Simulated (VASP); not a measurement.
System: ZnCl$_{2}$, space group R-3m (No. 166), 3 atoms in the primitive cell; a = 3.774 Å, c = 17.765 Å (hexagonal axes). Starting point: PBE, VASP PAW PBE potentials, release 64 (Zn_GW, Cl_GW), no spin polarisation, no spin-orbit coupling, 4×4×4 k mesh, 500 eV cutoff, Gaussian smearing of 0.01 eV (VASP). Many-body step: G0W0 with cutoff of the response function 100 eV, frequency points 64, empty bands 97 and GW iterations 1.

In PBE the smallest gap over these k points is 3.18 eV, with direct gaps of 3.20 eV at Γ, 3.72 eV at F and 4.21 eV at (0.25, 0.25, 0.00).

What does G0W0 give?

Answer. Over the k points that were corrected, the smallest gap goes from 3.18 eV in PBE (direct at Γ to within 0.02 eV) to 5.01 eV in G0W0 (direct at Γ), a change of +1.83 eV (+57 %). Counted from the valence top, the lowest empty level moves by +1.83 eV at Γ, +2.00 eV at F and +2.08 eV at (0.25, 0.25, 0.00); over the 13 points that were corrected the shifts run from +1.83 to +2.16 eV: a spread of 0.33 eV on a mean of 2.05 eV, so one scissor shift describes this level only roughly. The top filled level also moves against the valence top, by −0.13 eV at L. The quasiparticle weight (renormalisation factor) lies between 0.74 and 0.80 for the top filled and first empty levels.

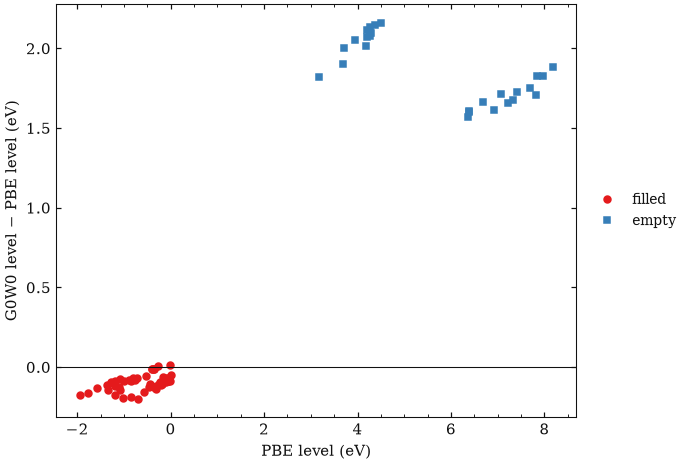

Change of each level from PBE to G0W0 against its PBE energy, both sets counted from their own valence top.

```csv
k point,PBE direct gap (eV),G0W0 direct gap (eV)
Γ,3.20,5.01
F,3.72,5.81
"(0.25, 0.25, 0.00)",4.21,6.34
```

The k mesh is coarse (spacing up to 0.49 Å⁻¹), so the values aren't converged. Bands, screening cutoff and mesh are small and nothing is extrapolated, so the quasiparticle values aren't converged. The cell's inner coordinates are idealised or old.

The VASP run behind this (3 atoms in its input) took 23 min of wall time on one MPI rank of Intel Xeon Platinum 8488C (Sapphire Rapids). Command: `mpirun -np 1 vasp_std > vasp.out`. The host was shared with other jobs.
